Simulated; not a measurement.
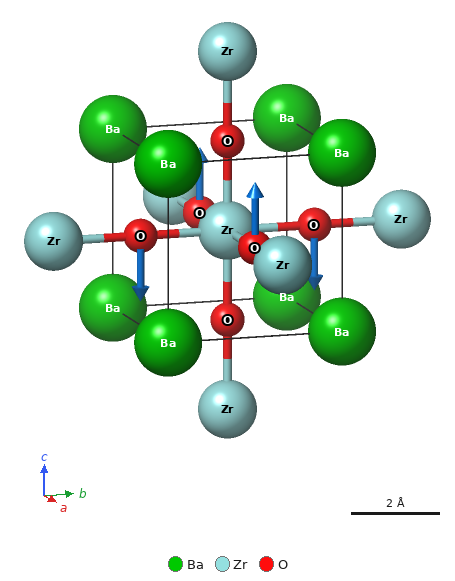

Normal modes of solid BaZrO3, space group Pm-3m (No. 221), at the zone centre. The optical levels lie at 88 (×3), 174 (×3), 188 (×3), 502 (×3) cm⁻¹. One mode is drawn. Displacements are drawn as blue arrows; their common scale and sign are arbitrary. The picture is a ball-and-stick view of the cell of the calculation, seen slightly off an axis. Only the shorter bonds are drawn.

Computed with DFT PBEsol, scalar-relativistic, plane waves, PAW. Set-up: plane-wave cutoff 420 eV; k-point mesh 6 × 6 × 6; occupations fixed; no spin polarisation.

Frequencies are those without the non-analytic (LO–TO) term.

> Which of these frequencies is the drawn mode's?

The level at 174 cm⁻¹. This is the T₂u mode (triply degenerate; one member of the set is drawn), optical level 2 of 4, counted from below, silent by symmetry (neither infrared- nor Raman-active). The Ba and Zr atoms stay at rest; all motion is along c; atoms of one kind move against one another, with no net shift of their sublattice.

The PBEsol phonon run behind this took 31 s on 2 threads of AMD EPYC 9R45 (Zen 5), with a peak memory of 1 GiB. The command was `dft run input.yaml --threads 2 --pin off --max-ram 7168MiB --backend cpu --events-out ev --progress --plain --runs-dir out`. The host was shared, and the program was a development build.
